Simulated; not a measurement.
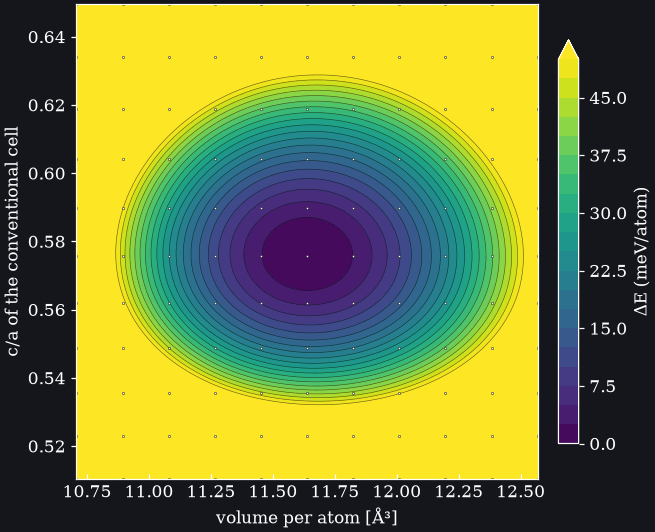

TaO₂ (P4_2/mnm, No. 136; 6 atoms in the cell). The energy is mapped over volume and the cell's shape. Coordinates scanned: (1) volume per atom; (2) c/a of the conventional cell. Nothing is relaxed (fractional coordinates fixed). The grid has 11 × 11 points. Points are written as (first, second). Energies are in meV/atom, from the lowest grid point. All numbers below come from DFT PBEsol, scalar-relativistic, plane waves, PAW. Settings: cutoff 520 eV, k-mesh 10×10×16 in the order of the run's cell vectors, gaussian smearing 0.15 eV, no spin polarisation.

The picture shows filled contours, dots at the grid points, one colour for all values above the top of the scale. Between grid points the surface is interpolated.

**Estimate the position of the minimum and the force constants in these coordinates.**

The interpolated minimum is at volume per atom ≈ 11.638 Å³, c/a of the conventional cell ≈ 0.576. The curvatures there are about 0.89 eV/(Å³)² and 260 eV, with a cross term of about 0 eV/Å³ (per cell of 6 atoms). Round the minimum the two coordinates are nearly uncoupled.

PAW datasets: the set soft_1.

Timing: a run of the calculation behind this (6 atoms in its input) needed 19 min on 4 threads of Arm Neoverse V1. Command: `dft run input.yaml --threads 4 --pin off --max-ram 8192MiB --backend cpu --events-out ev --progress --plain --runs-dir out`. The host was shared with other jobs. The program was a development build.
